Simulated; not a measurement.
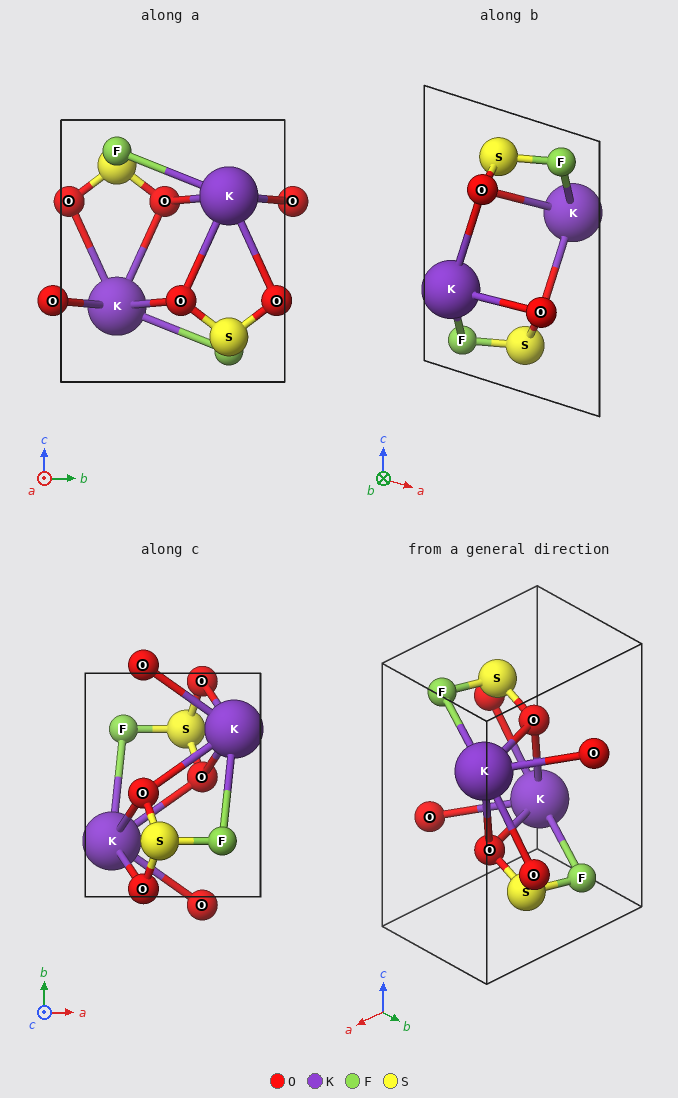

Structure drawing (ball-and-stick), viewed along the a axis, along the b axis, along the c axis and from a general direction. The parallelepiped is the conventional unit cell.

Which compound is drawn?

KSO₂F. The cell holds 2 K, 2 S, 4 O, 2 F, counting shared atoms by their share.

Give the crystal system and centring.

Primitive monoclinic.

Determine the space group.

P2_1/m (No. 11), with O on 4f, K on 2e, F on 2e and S on 2e.

The model is a structure as deposited in the Crystallography Open Database; its atoms and cell weren't optimised. The program was used for an electronic-structure calculation on it.

At this level of theory the cell isn't at rest (force components up to 4.5 eV/Å), so its distances can differ from those at equilibrium, the more so the softer the solid.

The run behind this (10 atoms in its input) took 1.9 min (wall time) on one thread (processor not recorded). The program was a development build.
